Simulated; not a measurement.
**Si3Mo12C: density, localisation and related maps**

Input

```
crystal:
  lattice:
    - [-4.8137866984, 4.8137866984, 0.0]
    - [0.0, 4.8137866984, -4.8137866984]
    - [-4.8137866984, 0.0, -4.8137866984]
  atoms:
    - { symbol: Si, position: [0.75, 0.75, 0.75] }
    - { symbol: C, position: [0.25, 0.25, 0.25] }
    - { symbol: Si, position: [0.0, 0.0, 0.0] }
    - { symbol: Si, position: [0.5, 0.5, 0.5] }
    - { symbol: Mo, position: [0.875, 0.625, 0.125] }
    - { symbol: Mo, position: [0.375, 0.125, 0.625] }
    - { symbol: Mo, position: [0.625, 0.875, 0.375] }
    - { symbol: Mo, position: [0.125, 0.375, 0.875] }
    - { symbol: Mo, position: [0.125, 0.625, 0.375] }
    - { symbol: Mo, position: [0.625, 0.125, 0.875] }
    - { symbol: Mo, position: [0.375, 0.875, 0.125] }
    - { symbol: Mo, position: [0.875, 0.375, 0.625] }
    - { symbol: Mo, position: [0.375, 0.625, 0.875] }
    - { symbol: Mo, position: [0.875, 0.125, 0.375] }
    - { symbol: Mo, position: [0.125, 0.875, 0.625] }
    - { symbol: Mo, position: [0.625, 0.375, 0.125] }
basis:
  ecutwfc: 420
kpoints:
  mp_grid: { grid: [8, 8, 8] }
hamiltonian:
  xc: pbesol
scf:
  occupations: { method: gaussian, width: 0.1 }
output:
  forces: true
  stress: true
  eigenvalues: true
  write_density: true
  write_potential: true
  elf: true
  volumetric_format: npy
relax:
  adjacent_minimum: "off"
  f_tol: 0.015
  max_steps: 60
  cell: { stress_tol: 0.15 }
```

Command:

```sh
dft run input.yaml --threads 2 --pin off --max-ram 5120MiB --backend cpu --events-out ev --progress --plain --runs-dir out
```

Below, planes, directions and counts refer to the conventional cell (a = 9.63 Å, b = 9.63 Å, c = 9.63 Å, α = 90.00°, β = 90.00°, γ = 90.00°).

The fields are those of the run's last geometry, not of the input's.

Space group Fm-3; a cell that goes back to a database of computed crystals (as listed there, or changed since), not necessarily the ambient phase; computed without spin polarisation.

Theory: DFT PBEsol, scalar-relativistic, plane waves, PAW.

In a PAW calculation such maps are meaningful between the atoms, not at the nuclei.

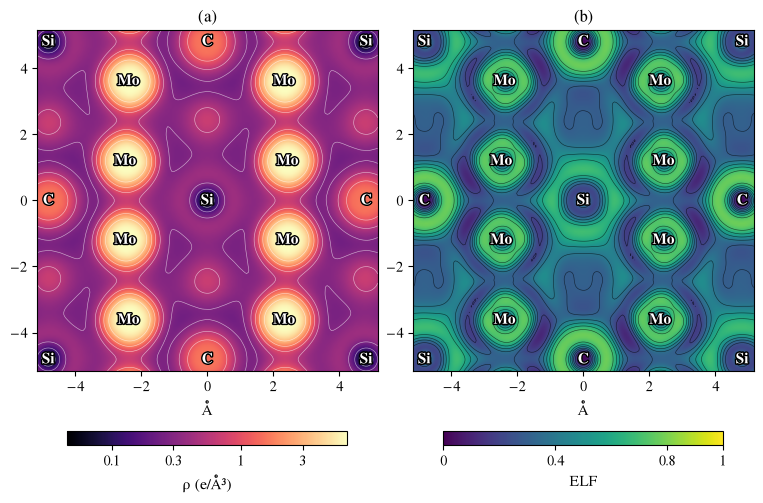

Figure 1. (a) valence electron density; (b) electron localisation function on the (001) plane of the conventional cell.

**What does the map show?**

Atoms in the plane: Si, C and Mo.
Mo–Mo (2.42 Å): ρ at the midpoint is about 0.66 e/Å³; the ELF is about 0.30 at the midpoint.
Mo–C (2.64 Å): ρ is about 0.27 e/Å³ halfway; the ELF peaks at about 0.75 in the valence shell of C, 0.7 Å from its nucleus, and drops to about 0.10 between the two atoms.
Between the atoms the lowest density in this plane is 0.24 e/Å³.
The features right at Mo lie inside the PAW spheres, where the map follows smoothed inner orbitals and isn't to be read closely.

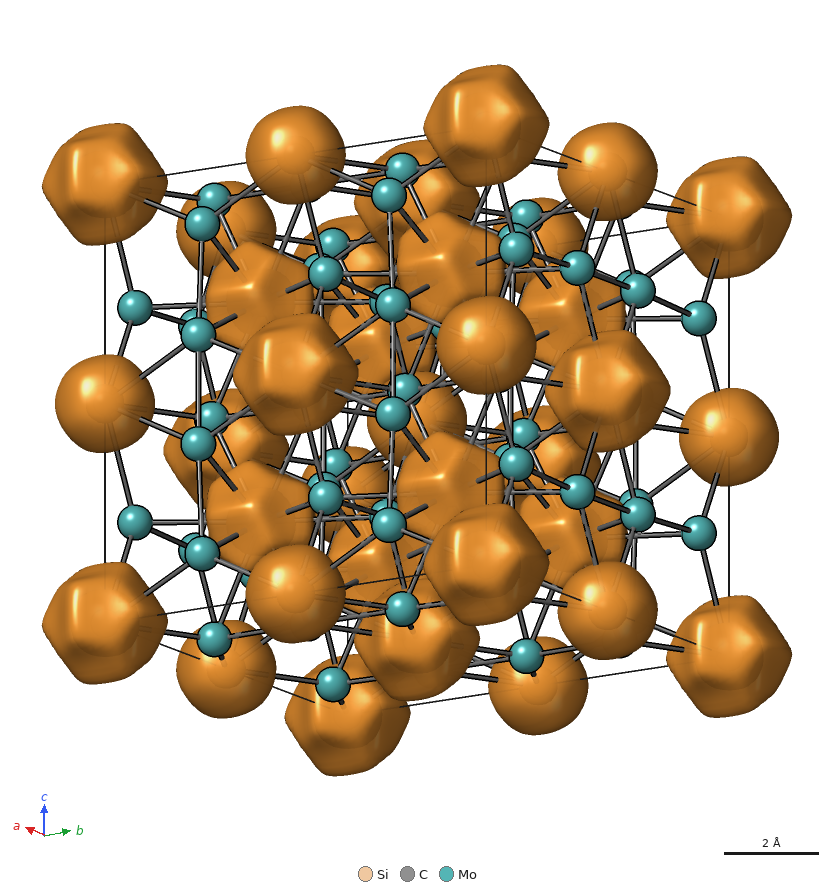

Figure 2. Isosurface of the electron localisation function at 0.55 (orange), seen at an oblique angle. Core shells and regions of very low density are left out. Sticks mark near contacts.

**What do the ELF domains correspond to?**

The surface consists of four regions wrapped around C (the valence shell of each) and twelve regions wrapped around Si (the valence shell of each), counted in one cell of 64 atoms. Any copies at cell faces, edges or corners count once.


Mo–Mo (2.39 Å): the ELF is about 0.30 at the midpoint.

**Does the calculation make it a metal, or give it a gap?**

It is metallic or semimetallic at this level of theory: no gap opens.

Time and hardware: the PBEsol cell relaxation behind this (16 atoms in its input) took 4.4 min (wall time) on 2 threads of Arm Neoverse V1, with a peak memory of 1.1 GiB. The host was shared with other jobs. The program was a development build.
